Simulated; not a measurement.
# Geometry relaxation, with input and output: Si (part 2 of 2)

The same run, continued: Si (slab, 6 atoms in the cell); DFT PBE+D3(BJ), scalar-relativistic, plane waves, PAW, PAW set soft_1, no spin polarisation; cutoff 420 eV, 8×6×1 k-mesh, Gaussian smearing of 0.05 eV. The structure derives from an entry of the Crystallography Open Database. The input holds or restrains some coordinates.

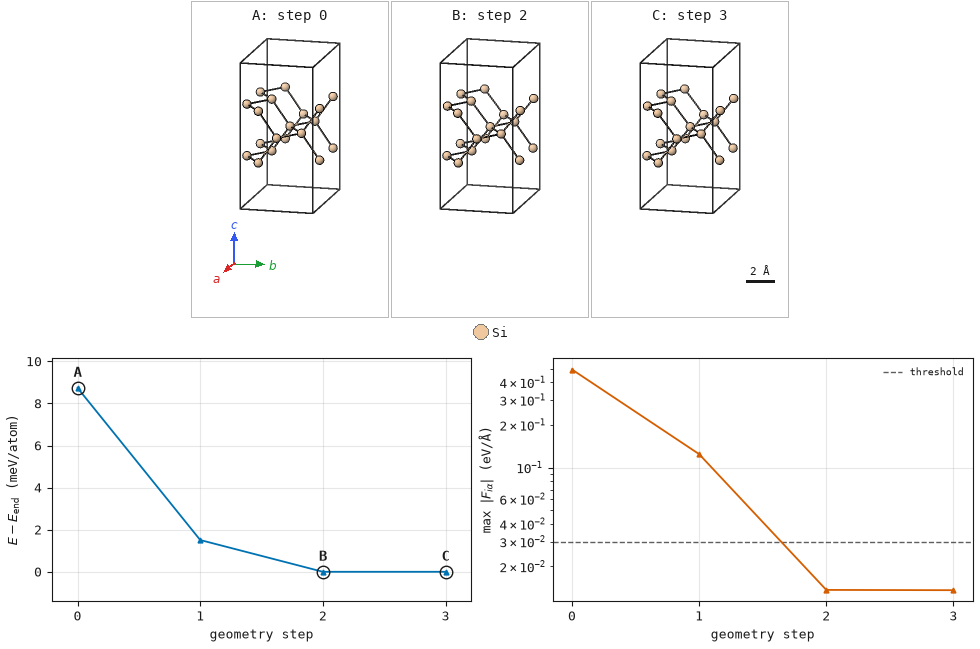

Fig. 1: Frames of the restrained relaxation (ball-and-stick view of the 2 × 1 repeat of the cell, with the vacuum cut short, seen slightly off an axis) above the curves, on which the letters mark them (the first geometry is step 0 here and step 1 in the log).

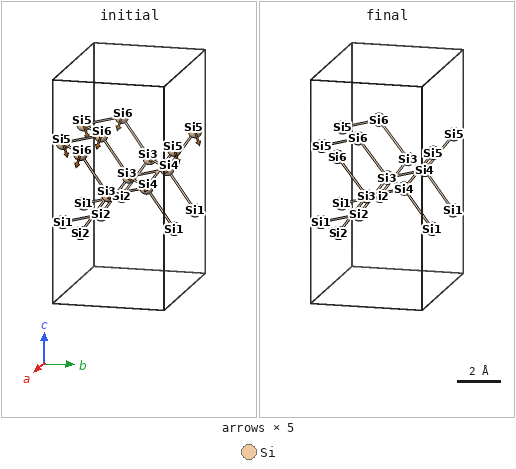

Fig. 2: Before (left) and after (right) the restrained relaxation, at one scale (ball-and-stick view of the 2 × 1 repeat of the cell, with the vacuum cut short, seen slightly off an axis). The orange arrows give the displacements, magnified 5 times. The largest moves, 0.15 Å, are those of Si5 and Si6. The cell stays as it was. Distances before and after: Si5–Si6 2.347 → 2.295 Å, Si3–Si6 2.347 → 2.311 Å, Si1–Si4 2.347 → 2.319 Å. Among the angles that change: Si2–Si3–Si6 109.5° → 105.6°, Si6–Si5–Si6 109.5° → 113.3°. Over 3 geometry steps the energy falls by 8.7 meV per atom. The largest force component left free by the constraints goes from 0.49 to 0.014 eV/Å. (Atoms are counted from 1 in the order of the input.)

```
SCF converged after 3 iterations
Free energy (F): -3812.232957 eV
Harris-Foulkes:  -3812.232957 eV  (|F-HF|=3.98e-9)
Internal energy: -3812.224415 eV  (E = F + TS)
E sigma→0 (E₀):  -3812.228686 eV
Entropy (-TS):   -0.008542 eV (-1.424 meV/atom)
Fermi energy:    -1.244219 eV
Dipole field:    D = 0.001557 V/Å  (p = 0.003188 e·Å, saw-weighted, corrected)
Work function:   Φ+ = 4.7624 eV   Φ− = 4.7902 eV
Levels:          The Fermi level and band energies are counted from a zero that moves with the ramp; work functions are not
--- Per-component energies (eV) ---
  E_band       = -141.431602
  E_kinetic    = 237.293170
  E_local      = -3708.615962  (includes V_loc(G=0)·N_el)
  E_nonlocal   = 137.877754
  E_hartree    = 1740.454003
  E_xc         = -334.761422
  E_vxc        = -280.710229  (∫ρ·V_xc dr)
  E_paw        = -3068.050973  (= ΣΔE_a)
  E_vpaw       = -8.179790  (= ΣTr[D̂ρ^β])
  E_aug_tail   = 0.000243  (compensation charges beyond the density's cutoff)
  E_efield     = 0.000002  (sawtooth field / dipole correction)
  E_vefield    = 0.002445  (∫n·V_field dr)
  E_ewald      = 1185.098780
  E_disp       = -1.520010  (pairwise vdW)
  E_smearing   = -0.008542  (= −TS)
  E_closure    = -0.000000  (closes the sum)
  Σ components = -3812.232957   (vs F -3812.232957, Δ=0.00e0)
--- Forces (eV/Å), atoms counted from 1 ---
  atom   1  Si     0.00000000     0.54861194    -0.00442822
  atom   2  Si     0.00000000    -0.54861194    -0.00442822
  atom   3  Si     0.00000000     0.00437649     0.01109203
  atom   4  Si     0.00000000    -0.00437649     0.01109203
  atom   5  Si     0.00000000    -0.01360071    -0.00669025
  atom   6  Si     0.00000000     0.01360071    -0.00669025
  max |Σ_I F_I| component: 5.29e-5 eV/Å
--- Band table (eV; the first three rows and the last of 20) ---
  k-point 0: bands = ["-12.6582", "-10.8232", "-9.3591", "-8.3188", "-5.7612", "-4.5447", "-4.4455", "-3.7330", "-2.4725", "-1.9836", "-1.6564", "-1.5414", "-0.9809", "-0.0494", "0.8499", "1.3650", "1.8479", "2.0221"]
  k-point 1: bands = ["-12.5428", "-10.7849", "-9.9999", "-7.6636", "-6.2549", "-4.3976", "-3.9825", "-3.6361", "-2.4593", "-2.2178", "-1.7970", "-1.7758", "-0.6030", "0.1020", "0.4888", "1.3393", "1.6758", "2.1541"]
  k-point 2: bands = ["-12.2005", "-10.9116", "-10.6635", "-6.8541", "-6.7950", "-4.4959", "-3.3533", "-3.2816", "-2.4920", "-2.4285", "-2.2295", "-1.2604", "-0.9727", "-0.1367", "0.5392", "1.2284", "1.6942", "2.4962"]
  k-point 19: bands = ["-10.2846", "-10.2846", "-8.5097", "-8.5097", "-8.0157", "-8.0157", "-4.3650", "-4.3650", "-3.7623", "-3.7623", "-1.8282", "-1.8282", "-0.5562", "-0.5562", "2.1783", "2.1783", "2.8911", "2.8911"]
--- Relaxed structure (4 steps of the walk, 4 accepted, 0 SCFs on fresh bases) ---
  F+E_penalty+E_count = -3812.23295672 eV   max|allowed force component| = 1.360e-2 eV/Å
  atoms:
    - { symbol: Si, position: [0.5000000000000001, 0.0, 0.3925231236000001] }
    - { symbol: Si, position: [0.0, 0.25, 0.3925231236000001] }
    - { symbol: Si, position: [2.5120753647063574e-35, 0.5038841204533221, 0.49717638514378204] }
    - { symbol: Si, position: [0.5000000000000001, 0.746115879546678, 0.49717638514378204] }
    - { symbol: Si, position: [0.5000000000000001, 0.008603414945882905, 0.5993129936782857] }
    - { symbol: Si, position: [2.5120753647063574e-35, 0.24139658505411712, 0.5993129936782857] }
```

## Trajectory as extended XYZ (Å, eV, eV/Å), 4 frames, from step=1 to step=4
```
6
Lattice="3.8333 0.0000 0.0000 0.0000 5.4212 0.0000 0.0000 0.0000 17.8333" Properties=species:S:1:pos:R:3:forces:R:3 step=1 energy=-3812.18052
Si    1.9167    0.0000    7.0000    0.0000   0.4933   0.2066
Si    0.0000    1.3553    7.0000    0.0000  -0.4933   0.2066
Si    0.0000    2.7106    8.9167    0.0000  -0.0588   0.0000
Si    1.9167    4.0659    8.9167    0.0000   0.0588   0.0000
Si    1.9167    0.0000   10.8333    0.0000   0.4933  -0.2065
Si    0.0000    1.3553   10.8333    0.0000  -0.4933  -0.2065
6
Lattice="3.8333 0.0000 0.0000 0.0000 5.4212 0.0000 0.0000 0.0000 17.8333" Properties=species:S:1:pos:R:3:forces:R:3 step=2 energy=-3812.22390
Si    1.9167    0.0000    7.0000    0.0000   0.5404   0.0652
Si    0.0000    1.3553    7.0000    0.0000  -0.5404   0.0652
Si    0.0000    2.7172    8.8875    0.0000   0.0457   0.0479
Si    1.9167    4.0592    8.8875    0.0000  -0.0457   0.0479
Si    1.9167    0.0315   10.7551    0.0000   0.1244  -0.1127
Si    0.0000    1.3238   10.7551    0.0000  -0.1244  -0.1127
6
Lattice="3.8333 0.0000 0.0000 0.0000 5.4212 0.0000 0.0000 0.0000 17.8333" Properties=species:S:1:pos:R:3:forces:R:3 step=3 energy=-3812.23296
Si    1.9167    0.0000    7.0000    0.0000   0.5485  -0.0044
Si    0.0000    1.3553    7.0000    0.0000  -0.5485  -0.0044
Si    0.0000    2.7316    8.8663    0.0000   0.0044   0.0110
Si    1.9167    4.0448    8.8663    0.0000  -0.0044   0.0110
Si    1.9167    0.0466   10.6878    0.0000  -0.0137  -0.0068
Si    0.0000    1.3087   10.6878    0.0000   0.0137  -0.0068
6
Lattice="3.8333 0.0000 0.0000 0.0000 5.4212 0.0000 0.0000 0.0000 17.8333" Properties=species:S:1:pos:R:3:forces:R:3 step=4 energy=-3812.23296
Si    1.9167    0.0000    7.0000    0.0000   0.5486  -0.0044
Si    0.0000    1.3553    7.0000    0.0000  -0.5486  -0.0044
Si    0.0000    2.7316    8.8663    0.0000   0.0044   0.0111
Si    1.9167    4.0448    8.8663    0.0000  -0.0044   0.0111
Si    1.9167    0.0466   10.6878    0.0000  -0.0136  -0.0067
Si    0.0000    1.3087   10.6878    0.0000   0.0136  -0.0067
```

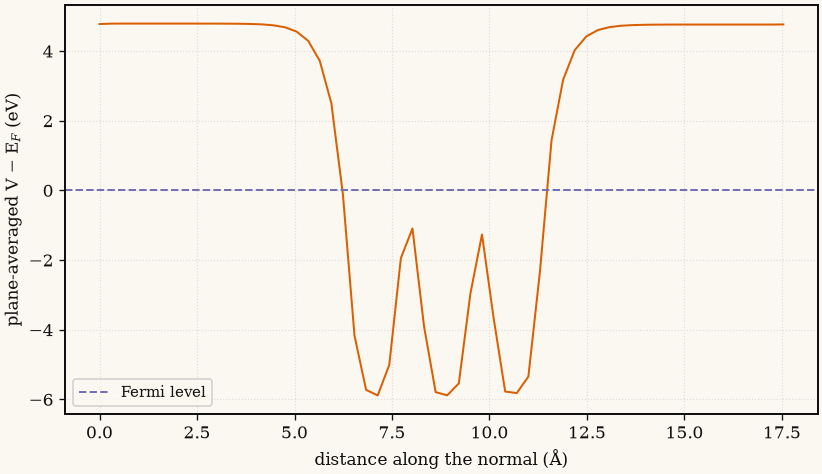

Fig. 3: Plane average of the electrostatic potential energy of an electron across the cell, from the Fermi level. The vacuum level lies 4.76 eV above the Fermi level on the upper side and 4.79 eV on the lower.

The run was set up as follows.

## Input file
```yaml
crystal:
  lattice:
    - [3.8333442767, 0.0, 0.0]
    - [0.0, 5.4211674654, 0.0]
    - [0.0, 0.0, 17.8333442767]
  atoms:
    - { symbol: Si, position: [0.5, 0.0, 0.3925231236] }
    - { symbol: Si, position: [0.0, 0.25, 0.3925231236] }
    - { symbol: Si, position: [0.0, 0.5, 0.5] }
    - { symbol: Si, position: [0.5, 0.75, 0.5] }
    - { symbol: Si, position: [0.5, 0.0, 0.6074768764] }
    - { symbol: Si, position: [0.0, 0.25, 0.6074768764] }
basis:
  ecutwfc: 420
kpoints:
  mp_grid: { grid: [8, 6, 1] }
hamiltonian:
  xc: pbe
  pseudopotentials: { kind: paw, paw: { folder: soft_1 } }
  dispersion: d3bj
scf:
  occupations: { method: gaussian, width: 0.05 }
output:
  forces: true
  eigenvalues: true
relax:
  adjacent_minimum: "off"
  f_tol: 0.03
  max_steps: 50
  constraints: [{ sites: [0, 1] }]
efield:
  axis: 3
  dipole_correction: true
  ramp_width: 0.04
```

Launch command:
```bash
dft run input.yaml --threads 2 --pin off --max-ram 6144MiB --backend cpu --events-out ev --progress --plain --runs-dir out
```

## Summary

| quantity | value |
| --- | --- |
| outcome | converged under the restraints of the input |
| electrons treated | 24 |
| free energy | −3812.2330 eV |
| work function, top face | 4.76 eV |
| work function, bottom face | 4.79 eV |
| Fermi energy | −1.244 eV |
| gap on the k-point mesh | none (metallic) |
| final volume | 370.60 Å³ |
| work function (upper face) | 4.76 eV |
| largest force (length of the vector) at the end, held atoms and coordinates included | 0.549 eV/Å |
| hardware | 2 threads of Arm Neoverse N1, 98 GiB of memory available, shared host |
| wall time | 45 s (CPU time 88 s) |
| peak memory | 0.51 GiB |
